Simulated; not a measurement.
Geometry relaxation, with input and output: LaZn15Se16 (part 4 of 5)

LaZn15Se16 (defect cell, 32 atoms in the cell); DFT PBE, scalar-relativistic, plane waves, PAW, spin-polarised; cutoff 420 eV, 2×2×2 k-mesh, Gaussian smearing of 0.02 eV, collinear spins. The structure derives from a Materials Project entry. It belongs to a series of runs on one base structure; here: La_Zn, charge +0, atoms relaxed at the host's cell.

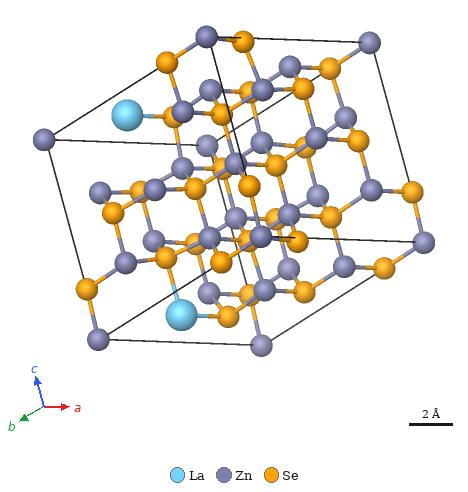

*The geometry at step 4 of the log (ball-and-stick view of the cell of the calculation, seen at an oblique angle).*

## What the program printed, continued
```
  k-point 0 ↑: bands = ["-39.9746", "-39.9746", "-39.9746", "-39.9745", "-39.9745", "-39.9745", "-39.9745", "-39.9745", "-39.9745", "-39.9745", ... 59 levels left out ..., "-39.7587", "-39.7587", "-39.7587", "-39.7587", "-39.7587", "-39.7587", "-39.7587", "-39.7426", "-39.7425", "-39.7425", "-39.7425", "-24.9608", "-8.9929", "-8.9929", "-8.9929", "-5.9746", "-5.9746", "-5.9746", "-5.8596", "-5.4724", "-5.4724", "-5.4724", "-5.4690", "-5.4690", "-5.4633", "-5.4633", "-5.4633", "-5.2595", "-5.1661",
      "-5.1661", "-5.1661", "0.3768", "0.3768", "0.3768", "0.3777", "0.3777", "0.3782", "0.3782", "0.3782", "0.4003", "0.4003", "0.4003", "0.4124", "0.4173", "0.4173", "0.4173", "0.4322", "0.4322", "0.4322", "0.4471", "0.4471", "0.4625", "0.4625", "0.4625", "0.4679", "0.4758", "0.4758", "0.4758", "0.4895", "0.5001", "0.5001", "0.5132", "0.5132", "0.5132", "0.5665", "0.5665", "0.5665", "0.5946", "0.5946",
      "0.5946", "0.6009", "0.6009", "0.6009", "0.6178", "0.6178", "0.6389", "0.6835", "0.6835", "0.6835", "0.6888", "0.6888", "0.6888", "0.6985", "0.6985", "0.7033", "0.7033", "0.7033", "0.7046", "0.7353", "0.7353", "0.7353", "0.7359", "0.7359", "0.7359", "0.7613", "0.7613", "0.7613", "0.8242", "0.8242", "0.8388", "0.8388", "0.8388", "0.8460", "0.8460", "0.8460", "0.8933", "2.1836", "2.1836", "2.1946",
      "2.1946", "2.1946", "2.2605", "2.2605", "2.2605", "2.3934", "2.3934", "2.3934", "3.3584", "3.7083", "3.7083", "3.7083", "4.0304", "4.3200", "4.3200", "4.3200", "4.3496", "4.3496", "4.3496", "4.3717", "4.3717", "4.6409", "4.6409", "4.6409", "5.1605", "5.1605", "5.1605", "5.1630", "5.1630", "5.1741", "5.3224", "5.3224", "5.3224", "5.4104", "5.4648", "5.4648", "5.4648", "6.2603", "6.2603", "6.2603",
      "6.2608", "6.2608", "6.3240", "6.3240", "6.3240", "9.3434", "9.4094", "9.4094", "9.4094", "9.5876", "9.5876", "9.8678", "9.8678", "9.8678", "10.0071", "10.0071", "10.0071", "10.2499", "10.2838", "10.2838", "10.2838", "10.3722", "10.3722", "10.3722", "10.6164", "10.6164", "10.6164", "11.4522", "11.4522", "11.4522", "11.5772", "11.5772", "11.5977", "12.1142", "12.1142", "12.2685", "12.2685", "12.2685", "12.7189", "12.7189",
      "12.7189", "12.9089", "12.9307", "12.9307", "12.9307", "13.1226", "13.1226", "13.1226", "13.3362", "13.3362", "13.3362"]
  k-point 1 ↑: bands = ["-39.9746", "-39.9746", "-39.9746", "-39.9745", "-39.9745", "-39.9745", "-39.9745", "-39.9745", "-39.9745", "-39.9744", ... 59 levels left out ..., "-39.7587", "-39.7587", "-39.7587", "-39.7587", "-39.7587", "-39.7587", "-39.7587", "-39.7426", "-39.7425", "-39.7425", "-39.7425", "-24.9608", "-8.9929", "-8.9929", "-8.9929", "-6.1743", "-5.8059", "-5.7612", "-5.7612", "-5.7018", "-5.5740", "-5.5402", "-5.5402", "-5.5365", "-5.4098", "-5.3747", "-5.3747", "-5.3365", "-5.1457",
      "-5.1246", "-5.1246", "0.3339", "0.3652", "0.3652", "0.3699", "0.3701", "0.3859", "0.3912", "0.3912", "0.3991", "0.4055", "0.4055", "0.4191", "0.4223", "0.4248", "0.4248", "0.4353", "0.4364", "0.4479", "0.4517", "0.4529", "0.4530", "0.4530", "0.4576", "0.4624", "0.4649", "0.4652", "0.4652", "0.4881", "0.4881", "0.4948", "0.5096", "0.5264", "0.5264", "0.5390", "0.5390", "0.5869", "0.5925", "0.6241",
      "0.6351", "0.6351", "0.6394", "0.6494", "0.6494", "0.6570", "0.6695", "0.6707", "0.6710", "0.6710", "0.6770", "0.6797", "0.6797", "0.6819", "0.6879", "0.6879", "0.6978", "0.7015", "0.7019", "0.7019", "0.7077", "0.7145", "0.7318", "0.7363", "0.7448", "0.7448", "0.7451", "0.7502", "0.7540", "0.7680", "0.7931", "0.8576", "0.8576", "0.8974", "0.9004", "0.9228", "0.9228", "2.0818", "2.0924", "2.0991",
      "2.0991", "2.1454", "2.2028", "2.2103", "2.3045", "2.3045", "2.6309", "3.1541", "3.3830", "3.3988", "3.3988", "3.7971", "3.8650", "3.9344", "3.9344", "4.2615", "4.3755", "4.4710", "4.4710", "4.6207", "4.8694", "4.8694", "4.9101", "4.9612", "4.9612", "5.0168", "5.0633", "5.0658", "5.0847", "5.0847", "5.2715", "5.3435", "5.3435", "5.5645", "5.7404", "5.7834", "5.8643", "5.8664", "5.8664", "5.9515",
      "5.9873", "6.0443", "6.0443", "6.4123", "6.4123", "9.2701", "9.6230", "9.6553", "9.8091", "9.8098", "9.8098", "9.9399", "9.9399", "9.9684", "9.9813", "9.9984", "10.0148", "10.0148", "10.1469", "10.3483", "10.3483", "10.4009", "10.7924", "10.7924", "10.8563", "10.9995", "11.0834", "11.0887", "11.0887", "11.0980", "11.2901", "11.3777", "11.5607", "11.7434", "11.7434", "11.7512", "11.9550", "11.9979", "12.3809", "12.3809",
      "12.7445", "12.7445", "12.8431", "12.8974", "13.0514", "13.0514", "13.1600", "13.2603", "13.2603", "13.3448", "13.3863"]
  k-point 0 ↓: bands = ["-39.9746", "-39.9746", "-39.9746", "-39.9745", "-39.9745", "-39.9745", "-39.9745", "-39.9745", "-39.9745", "-39.9745", ... 59 levels left out ..., "-39.7587", "-39.7587", "-39.7587", "-39.7587", "-39.7587", "-39.7587", "-39.7587", "-39.7426", "-39.7425", "-39.7425", "-39.7425", "-24.9608", "-8.9929", "-8.9929", "-8.9929", "-5.9746", "-5.9746", "-5.9746", "-5.8596", "-5.4724", "-5.4724", "-5.4724", "-5.4690", "-5.4690", "-5.4633", "-5.4633", "-5.4633", "-5.2595", "-5.1661",
      "-5.1661", "-5.1661", "0.3768", "0.3768", "0.3768", "0.3777", "0.3777", "0.3782", "0.3782", "0.3782", "0.4003", "0.4003", "0.4003", "0.4124", "0.4173", "0.4173", "0.4173", "0.4322", "0.4322", "0.4322", "0.4471", "0.4471", "0.4625", "0.4625", "0.4625", "0.4679", "0.4758", "0.4758", "0.4758", "0.4895", "0.5001", "0.5001", "0.5132", "0.5132", "0.5132", "0.5665", "0.5665", "0.5665", "0.5946", "0.5946",
      "0.5946", "0.6009", "0.6009", "0.6009", "0.6178", "0.6178", "0.6389", "0.6835", "0.6835", "0.6835", "0.6888", "0.6888", "0.6888", "0.6985", "0.6985", "0.7033", "0.7033", "0.7033", "0.7046", "0.7353", "0.7353", "0.7353", "0.7359", "0.7359", "0.7359", "0.7613", "0.7613", "0.7613", "0.8242", "0.8242", "0.8388", "0.8388", "0.8388", "0.8459", "0.8459", "0.8459", "0.8933", "2.1836", "2.1836", "2.1946",
      "2.1946", "2.1946", "2.2605", "2.2605", "2.2605", "2.3934", "2.3934", "2.3934", "3.3584", "3.7083", "3.7083", "3.7083", "4.0304", "4.3200", "4.3200", "4.3200", "4.3496", "4.3496", "4.3496", "4.3717", "4.3717", "4.6409", "4.6409", "4.6409", "5.1605", "5.1605", "5.1605", "5.1630", "5.1630", "5.1741", "5.3224", "5.3224", "5.3224", "5.4104", "5.4648", "5.4648", "5.4648", "6.2603", "6.2603", "6.2603",
      "6.2608", "6.2608", "6.3240", "6.3240", "6.3240", "9.3433", "9.4094", "9.4094", "9.4094", "9.5876", "9.5876", "9.8678", "9.8678", "9.8678", "10.0070", "10.0070", "10.0070", "10.2499", "10.2838", "10.2838", "10.2838", "10.3722", "10.3722", "10.3722", "10.6164", "10.6164", "10.6164", "11.4522", "11.4522", "11.4522", "11.5771", "11.5771", "11.5977", "12.1142", "12.1142", "12.2685", "12.2685", "12.2685", "12.7189", "12.7189",
      "12.7189", "12.9089", "12.9307", "12.9307", "12.9307", "13.1226", "13.1226", "13.1226", "13.3362", "13.3362", "13.3362"]
  k-point 1 ↓: bands = ["-39.9746", "-39.9746", "-39.9746", "-39.9745", "-39.9745", "-39.9745", "-39.9745", "-39.9745", "-39.9745", "-39.9744", ... 59 levels left out ..., "-39.7587", "-39.7587", "-39.7587", "-39.7587", "-39.7587", "-39.7587", "-39.7587", "-39.7426", "-39.7425", "-39.7425", "-39.7425", "-24.9608", "-8.9929", "-8.9929", "-8.9929", "-6.1743", "-5.8059", "-5.7612", "-5.7612", "-5.7018", "-5.5740", "-5.5402", "-5.5402", "-5.5365", "-5.4098", "-5.3747", "-5.3747", "-5.3365", "-5.1457",
      "-5.1246", "-5.1246", "0.3339", "0.3652", "0.3652", "0.3699", "0.3701", "0.3859", "0.3912", "0.3912", "0.3991", "0.4055", "0.4055", "0.4191", "0.4223", "0.4248", "0.4248", "0.4353", "0.4364", "0.4479", "0.4517", "0.4529", "0.4530", "0.4530", "0.4576", "0.4624", "0.4649", "0.4652", "0.4652", "0.4881", "0.4881", "0.4948", "0.5096", "0.5264", "0.5264", "0.5390", "0.5390", "0.5869", "0.5925", "0.6241",
      "0.6351", "0.6351", "0.6394", "0.6494", "0.6494", "0.6570", "0.6695", "0.6707", "0.6710", "0.6710", "0.6770", "0.6797", "0.6797", "0.6819", "0.6879", "0.6879", "0.6978", "0.7015", "0.7019", "0.7019", "0.7077", "0.7145", "0.7318", "0.7363", "0.7448", "0.7448", "0.7451", "0.7502", "0.7540", "0.7680", "0.7931", "0.8576", "0.8576", "0.8974", "0.9004", "0.9228", "0.9228", "2.0817", "2.0924", "2.0991",
      "2.0991", "2.1454", "2.2028", "2.2103", "2.3045", "2.3045", "2.6309", "3.1541", "3.3830", "3.3988", "3.3988", "3.7971", "3.8650", "3.9344", "3.9344", "4.2615", "4.3755", "4.4710", "4.4710", "4.6207", "4.8694", "4.8694", "4.9101", "4.9612", "4.9612", "5.0168", "5.0633", "5.0658", "5.0847", "5.0847", "5.2715", "5.3435", "5.3435", "5.5645", "5.7403", "5.7834", "5.8643", "5.8664", "5.8664", "5.9515",
      "5.9873", "6.0442", "6.0442", "6.4123", "6.4123", "9.2700", "9.6230", "9.6552", "9.8091", "9.8098", "9.8098", "9.9399", "9.9399", "9.9684", "9.9812", "9.9984", "10.0148", "10.0148", "10.1469", "10.3483", "10.3483", "10.4009", "10.7924", "10.7924", "10.8563", "10.9995", "11.0834", "11.0887", "11.0887", "11.0980", "11.2901", "11.3777", "11.5607", "11.7434", "11.7434", "11.7512", "11.9550", "11.9979", "12.3809", "12.3809",
      "12.7445", "12.7445", "12.8431", "12.8974", "13.0514", "13.0514", "13.1600", "13.2603", "13.2603", "13.3448", "13.3863"]
--- Relaxed structure (4 steps of the walk, 4 accepted, 0 SCFs on fresh bases) ---
  F+E_penalty+E_count = -143563.61702092 eV   max|allowed force component| = 2.910e-2 eV/Å
  atoms:
    - { symbol: La, position: [0.24999999999999994, 0.75, 0.0] }
    - { symbol: Zn, position: [0.5031462089018743, 0.75, 0.7420558632531876] }
    - { symbol: Zn, position: [0.75, 0.75, 0.49999999999999994] }
    - { symbol: Zn, position: [-0.00794413674681238, 0.0031462089018743367, 0.9999999999999999] }
    - { symbol: Zn, position: [0.24999999999999994, 0.0031462089018743644, 0.7420558632531876] }
    - { symbol: Zn, position: [-0.00794413674681238, 0.75, 0.2531462089018743] }
    - { symbol: Zn, position: [0.75, 0.24999999999999994, 0.0] }
    - { symbol: Zn, position: [0.5079441367468123, 0.007944136746812372, 0.5110903456486867] }
    - { symbol: Zn, position: [0.7610903456486866, 0.007944136746812352, 0.25794413674681227] }
    - { symbol: Zn, position: [-0.0031462089018743367, 0.23890965435131323, 0.7468537910981257] }
    - { symbol: Zn, position: [0.5031462089018742, 0.4920558632531875, -1.734723475976807e-18] }
    - { symbol: Zn, position: [0.24999999999999997, 0.24999999999999997, 0.49999999999999994] }
    - { symbol: Zn, position: [0.7389096543513133, 0.49685379109812555, 0.7468537910981257] }
    - { symbol: Zn, position: [0.5079441367468123, 0.2610903456486867, 0.2579441367468123] }
    - { symbol: Zn, position: [-0.0031462089018743475, 0.4968537910981256, 0.4889096543513132] }
    - { symbol: Zn, position: [0.25, 0.4920558632531876, 0.25314620890187434] }
    - { symbol: Se, position: [0.24999999999999997, 0.036513428964664724, 0.0] }
    - { symbol: Se, position: [0.5021966026965354, 0.0021966026965355434, 0.7546900748781562] }
    - { symbol: Se, position: [0.7475065278183792, -0.004690074878156286, 0.4975065278183792] }
    - { symbol: Se, position: [-0.0021966026965355434, 0.2524934721816207, 0.0] }
    - { symbol: Se, position: [0.25, 0.25249347218162077, 0.7478033973034646] }
    - { symbol: Se, position: [0.0046900748781563, 0.0021966026965355573, 0.25219660269653554] }
    - { symbol: Se, position: [0.7524934721816208, 0.4978033973034644, 0.0] }
    - { symbol: Se, position: [0.4953099251218438, 0.24750652781837926, 0.4975065278183793] }
    - { symbol: Se, position: [0.7475065278183792, 0.24750652781837923, 0.24530992512184374] }
    - { symbol: Se, position: [-0.03651342896466471, 0.4634865710353352, 0.7134865710353352] }
    - { symbol: Se, position: [0.5365134289646647, 0.75, 0.0] }
    - { symbol: Se, position: [0.25, 0.49780339730346446, 0.5024934721816208] }
    - { symbol: Se, position: [0.7524934721816208, 0.75, 0.7478033973034646] }
    - { symbol: Se, position: [0.5021966026965354, 0.5046900748781562, 0.25219660269653554] }
    - { symbol: Se, position: [-0.0021966026965355434, 0.75, 0.5024934721816207] }
    - { symbol: Se, position: [0.24999999999999994, 0.75, 0.28651342896466475] }
--- Löwdin populations: 32 sites ---
  site symbol       q [e]    m [muB]
     0     La     10.5163    -0.0001
     1     Zn     10.7884    -0.0000
     2     Zn     10.7820    -0.0000
     3     Zn     10.7884    -0.0000
     4     Zn     10.7884    -0.0000
     5     Zn     10.7884    -0.0000
     6     Zn     10.7820    -0.0000
     7     Zn     10.7884    -0.0000
     8     Zn     10.7884    -0.0000
     9     Zn     10.7884    -0.0000
    10     Zn     10.7884    -0.0000
    11     Zn     10.7820    -0.0000
    12     Zn     10.7884    -0.0000
    13     Zn     10.7884    -0.0000
    14     Zn     10.7884    -0.0000
    15     Zn     10.7884    -0.0000
    16     Se     16.8444    -0.0000
    17     Se     17.0270    -0.0000
    18     Se     17.0270    -0.0000
    19     Se     17.0270    -0.0000
    20     Se     17.0270    -0.0000
    21     Se     17.0270    -0.0000
    22     Se     17.0270    -0.0000
    23     Se     17.0270    -0.0000
    24     Se     17.0270    -0.0000
    25     Se     16.8444    -0.0000
    26     Se     16.8444    -0.0000
    27     Se     17.0270    -0.0000
    28     Se     17.0270    -0.0000
    29     Se     17.0270    -0.0000
    30     Se     17.0270    -0.0000
    31     Se     16.8444    -0.0000
  spilling = 0.006657 (of n_electrons = 447.000000)
```

## File populations.tsv
```
# site	symbol	l	j	q_up	q_dn
# orbitals = lowdin
# n_electrons = 447.000000
# spilling = 0.006657
# projection_atom_La: [Kr 4d10] 4f0 5s2 5p6 5d1 6s2
0	La	0_5S	-	0.991114	0.991114
0	La	0_6S	-	0.253138	0.253162
0	La	1_5P	-	2.985726	2.985725
0	La	2_5D	-	0.871881	0.871888
0	La	3_4F	-	0.156269	0.156315
1	Zn	0_4S	-	0.404311	0.404318
1	Zn	2_3D	-	4.989883	4.989883
2	Zn	0_4S	-	0.400913	0.400918
2	Zn	2_3D	-	4.990090	4.990090
3	Zn	0_4S	-	0.404311	0.404318
3	Zn	2_3D	-	4.989883	4.989883
4	Zn	0_4S	-	0.404311	0.404318
4	Zn	2_3D	-	4.989883	4.989883
5	Zn	0_4S	-	0.404311	0.404318
5	Zn	2_3D	-	4.989883	4.989883
6	Zn	0_4S	-	0.400913	0.400918
6	Zn	2_3D	-	4.990090	4.990090
7	Zn	0_4S	-	0.404311	0.404318
7	Zn	2_3D	-	4.989883	4.989883
8	Zn	0_4S	-	0.404311	0.404318
8	Zn	2_3D	-	4.989883	4.989883
9	Zn	0_4S	-	0.404311	0.404318
9	Zn	2_3D	-	4.989883	4.989883
10	Zn	0_4S	-	0.404311	0.404318
10	Zn	2_3D	-	4.989883	4.989883
11	Zn	0_4S	-	0.400913	0.400918
11	Zn	2_3D	-	4.990090	4.990090
12	Zn	0_4S	-	0.404311	0.404318
12	Zn	2_3D	-	4.989883	4.989883
13	Zn	0_4S	-	0.404311	0.404318
13	Zn	2_3D	-	4.989883	4.989883
14	Zn	0_4S	-	0.404311	0.404318
14	Zn	2_3D	-	4.989883	4.989883
15	Zn	0_4S	-	0.404311	0.404318
15	Zn	2_3D	-	4.989883	4.989883
16	Se	0_4S	-	0.923524	0.923526
16	Se	1_4P	-	2.498735	2.498735
16	Se	2_3D	-	4.999933	4.999933
17	Se	0_4S	-	0.948270	0.948272
17	Se	1_4P	-	2.565264	2.565268
17	Se	2_3D	-	4.999949	4.999949
18	Se	0_4S	-	0.948270	0.948272
18	Se	1_4P	-	2.565264	2.565268
18	Se	2_3D	-	4.999949	4.999949
19	Se	0_4S	-	0.948270	0.948272
19	Se	1_4P	-	2.565264	2.565268
19	Se	2_3D	-	4.999949	4.999949
20	Se	0_4S	-	0.948270	0.948272
20	Se	1_4P	-	2.565264	2.565268
20	Se	2_3D	-	4.999949	4.999949
21	Se	0_4S	-	0.948270	0.948272
21	Se	1_4P	-	2.565264	2.565268
21	Se	2_3D	-	4.999949	4.999949
22	Se	0_4S	-	0.948270	0.948272
22	Se	1_4P	-	2.565264	2.565268
22	Se	2_3D	-	4.999949	4.999949
23	Se	0_4S	-	0.948270	0.948272
23	Se	1_4P	-	2.565264	2.565268
23	Se	2_3D	-	4.999949	4.999949
24	Se	0_4S	-	0.948270	0.948272
24	Se	1_4P	-	2.565264	2.565268
24	Se	2_3D	-	4.999949	4.999949
25	Se	0_4S	-	0.923524	0.923526
25	Se	1_4P	-	2.498735	2.498735
25	Se	2_3D	-	4.999933	4.999933
26	Se	0_4S	-	0.923524	0.923526
26	Se	1_4P	-	2.498735	2.498735
26	Se	2_3D	-	4.999933	4.999933
27	Se	0_4S	-	0.948270	0.948272
27	Se	1_4P	-	2.565264	2.565268
27	Se	2_3D	-	4.999949	4.999949
28	Se	0_4S	-	0.948270	0.948272
28	Se	1_4P	-	2.565264	2.565268
28	Se	2_3D	-	4.999949	4.999949
29	Se	0_4S	-	0.948270	0.948272
29	Se	1_4P	-	2.565264	2.565268
29	Se	2_3D	-	4.999949	4.999949
30	Se	0_4S	-	0.948270	0.948272
30	Se	1_4P	-	2.565264	2.565268
30	Se	2_3D	-	4.999949	4.999949
31	Se	0_4S	-	0.923524	0.923526
31	Se	1_4P	-	2.498735	2.498735
31	Se	2_3D	-	4.999933	4.999933
```

Time and hardware: the PBE relaxation behind this (32 atoms in its input) took 4.7 min of wall time on 8 threads of Arm Neoverse V1, with a peak memory of 4.1 GiB. Command: `dft run input.yaml --threads 8 --pin off --max-ram 16384MiB --backend cpu --events-out ev --progress --plain --runs-dir out`. The machine was shared, and the program was a development build.
